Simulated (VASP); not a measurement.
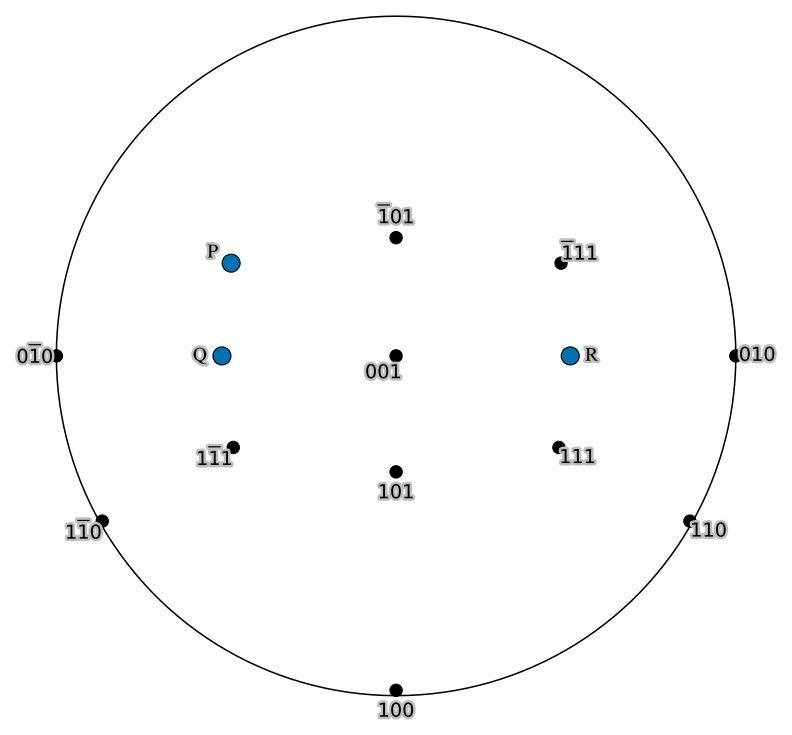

Crystal: Te, a cell listed in the Materials Project, as set up for an electronic-structure calculation. Stereographic projection of plane normals (upper hemisphere) centred on (0 0 1). Symmetry computed with spglib at a tolerance of 0.002 Å; standard conventional cell.

a = 7.641 Å, b = 4.296 Å, c = 5.977 Å, α = 90.00°, β = 90.90°, γ = 90.00°.

> Index the poles marked P, Q, R.

P is (−1 −1 1), 58.2° from the centre; Q is (0 −1 1), 54.3° from the centre; R is (0 1 1), 54.3° from the centre.

> What is the angle between the normals of (0 1 0) and (−1 0 1), and what are their d_hkl = 1/|g|?

90.0°; d = 4.296 Å and 4.743 Å.

Cost: the PBE single point behind this (3 atoms in its input) took 98 s of wall time on one MPI rank of Intel Xeon Platinum 8488C (Sapphire Rapids). The host was shared with other jobs, which can slow a run.
